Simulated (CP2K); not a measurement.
# TaSe₂: 6 runs along one coordinate

System: TaSe₂ (3 atoms in the cell).
Method: Kohn-Sham DFT of a periodic cell, PBE, GTH-PBE with UZH-TZVP basis, no spin polarisation (CP2K 2026.2).

The 6 runs differ only in the geometry, by an even scaling of the cell at fixed fractional positions. The structure derives from a Materials Project entry.

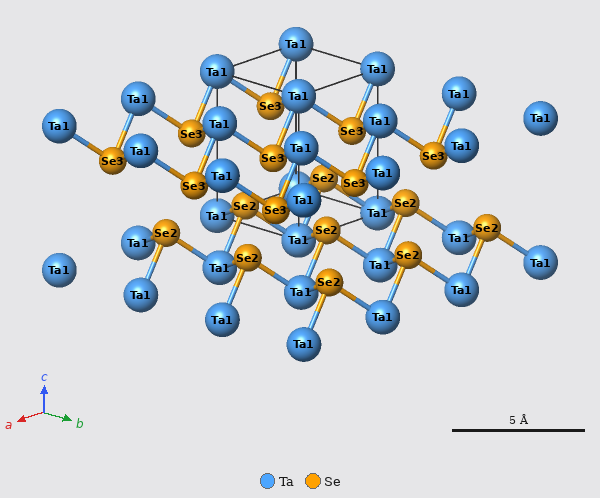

Figure 1. The structure of run 4 (ball-and-stick view of the cell of the calculation, repeated 3 × 3 × 1, seen at an oblique angle; atoms are numbered from 1 in the order of the input).

## Input of run 4
```
&GLOBAL
  PROJECT tase2_eos
  RUN_TYPE ENERGY_FORCE
  PRINT_LEVEL LOW
&END GLOBAL
&FORCE_EVAL
  METHOD QS
  STRESS_TENSOR ANALYTICAL
  &DFT
    BASIS_SET_FILE_NAME BASIS_MOLOPT_UZH
    POTENTIAL_FILE_NAME POTENTIAL_UZH
    WFN_RESTART_FILE_NAME previous-RESTART.kp
    &MGRID
      CUTOFF 450
      REL_CUTOFF 60
      NGRIDS 5
    &END MGRID
    &QS
      METHOD GPW
      EPS_DEFAULT 1.0E-10
    &END QS
    &KPOINTS
      SCHEME MONKHORST-PACK 9 9 4
      GAMMA_CENTERED T
      SYMMETRY T
      SYMMETRY_BACKEND SPGLIB
    &END KPOINTS
    &SCF
      SCF_GUESS RESTART
      EPS_SCF 1.0E-6
      MAX_SCF 100
      ADDED_MOS 15
      CHOLESKY OFF
      EPS_EIGVAL 1.0E-7
      &DIAGONALIZATION ON
        ALGORITHM STANDARD
      &END DIAGONALIZATION
      &MIXING ON
        METHOD BROYDEN_MIXING
        ALPHA 0.4
        BETA 1.5
        NBUFFER 8
      &END MIXING
      &SMEAR ON
        METHOD FERMI_DIRAC
        ELECTRONIC_TEMPERATURE [K] 580.226
      &END SMEAR
    &END SCF
    &XC
      &XC_FUNCTIONAL
        &GGA_X_PBE
        &END GGA_X_PBE
        &GGA_C_PBE
        &END GGA_C_PBE
      &END XC_FUNCTIONAL
    &END XC
    &PRINT
      &KPOINTS ON
      &END KPOINTS
      &MULLIKEN ON
      &END MULLIKEN
      &MO ON
        ENERGIES T
        OCCUPATION_NUMBERS T
        &EACH
          QS_SCF 0
        &END EACH
        ADD_LAST NUMERIC
      &END MO
    &END PRINT
  &END DFT
  &SUBSYS
    &CELL
      A 3.5330923803 0.0000000000 0.0000000000
      B -1.7665461902 3.0597477552 0.0000000000
      C 0.0000000000 0.0000000000 6.6433060764
      PERIODIC XYZ
    &END CELL
    &COORD
      Ta  0.0000000000 0.0000000000 0.0000000000
      Se  -0.0000000002 2.0398318369 1.6382875753
      Se  1.7665461903 1.0199159183 5.0050185011
    &END COORD
    &KIND Ta
      BASIS_SET TZVP-MOLOPT-PBE-GTH-q13
      POTENTIAL GTH-PBE-q13
    &END KIND
    &KIND Se
      BASIS_SET TZVP-MOLOPT-PBE-GTH-q6
      POTENTIAL GTH-PBE-q6
    &END KIND
    &PRINT
      &ATOMIC_COORDINATES ON
      &END ATOMIC_COORDINATES
      &CELL ON
      &END CELL
    &END PRINT
  &END SUBSYS
  &PRINT
    &FORCES ON
    &END FORCES
    &STRESS_TENSOR ON
    &END STRESS_TENSOR
  &END PRINT
&END FORCE_EVAL
```

Command:
```bash
OMP_NUM_THREADS=1 cp2k.psmp -i tase2_eos.inp -o tase2_eos.out
```

Run 3 differs from it as follows:
```diff
-      A 3.5330923803 0.0000000000 0.0000000000
-      B -1.7665461902 3.0597477552 0.0000000000
-      C 0.0000000000 0.0000000000 6.6433060764
+      A 3.4862909440 0.0000000000 0.0000000000
+      B -1.7431454721 3.0192165225 0.0000000000
+      C 0.0000000000 0.0000000000 6.5553049057
-      Se  -0.0000000002 2.0398318369 1.6382875753
-      Se  1.7665461903 1.0199159183 5.0050185011
+      Se  -0.0000000002 2.0128110151 1.6165858468
+      Se  1.7431454721 1.0064055074 4.9387190589
```

## Results, with one run withheld

| run | volume per atom (Å³) | free energy per atom, from the lowest run given (meV) | pressure (GPa) |
| --- | --- | --- | --- |
| 1 | 22.061 | 44.26 | 8.79 |
| 2 | 22.531 | 22.55 | 6.07 |
| 3 | 23.000 | ? | ? |
| 4 | 23.939 | 0.00 | −0.60 |
| 5 | 24.408 | 4.45 | −2.40 |
| 6 | 24.878 | 13.92 | −4.03 |

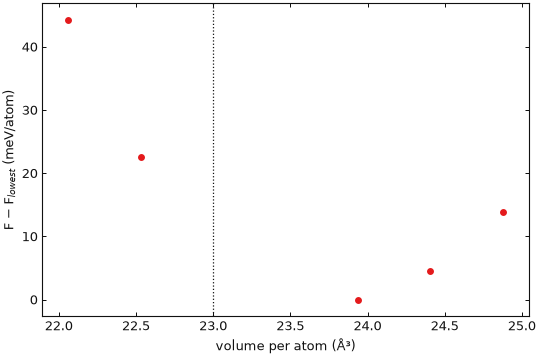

Figure 2. Free energy per atom of the runs given; the dotted line marks run 3.

What should run 3 give?

A cubic polynomial in V^(−2/3) (the Birch–Murnaghan form), fitted to the 5 runs given, misses them by at most 0.01 meV per atom. With x = V^(−2/3) − 0.12181 Å⁻², it reads F = 0.71783 + 2112.9 x + 1.1376e+06 x² + 6.5017e+05 x³ (meV per atom). At run 3 it gives 8.44 meV per atom, and the run itself gives 8.42. The slope of the fit gives a pressure −dF/dV of 3.62 GPa there, and the run prints 3.62 GPa. The fit has its minimum at 23.794 Å³ per atom, where V d²F/dV² gives 99.3 GPa. Cell shape and fractional positions are held, so this is the stiffness under even scaling; the relaxed bulk modulus wasn't computed and can be far lower in a crystal of layers, chains or molecules like this one.

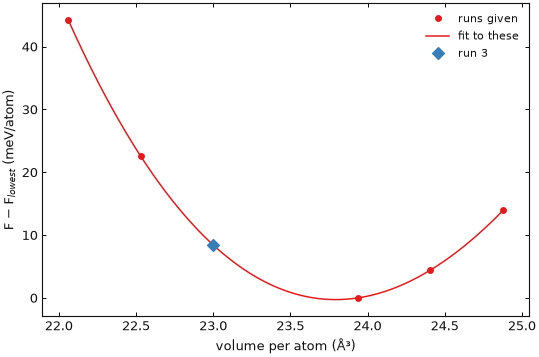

Figure 3. The fit and the withheld run.

## Some lines of the output (run 3)
```
[...]
 CELL| Volume [angstrom^3]:                                            69.000269
 CELL_REF| Volume [angstrom^3]:                                        69.000269
                        Smear method:                                FERMI_DIRAC
  Step     Update method      Time    Convergence         Total energy    Change
  Fermi energy:                                                 0.25061651542573
  Total energy:                                               -77.12186699773338
  Total energy (extrapolated to T->0):                        -77.12156643204852
 MO| E(Fermi):            0.250617 a.u.          6.819622 eV
```

Notes: Spin–orbit coupling is left out, which matters for Ta.

Time and hardware: 6 timed runs behind this (PBE single point; inputs of 3 atoms) took 33 to 41 s of wall time each (median 36 s), on one thread of Arm Neoverse V1. The hosts were shared with other jobs.
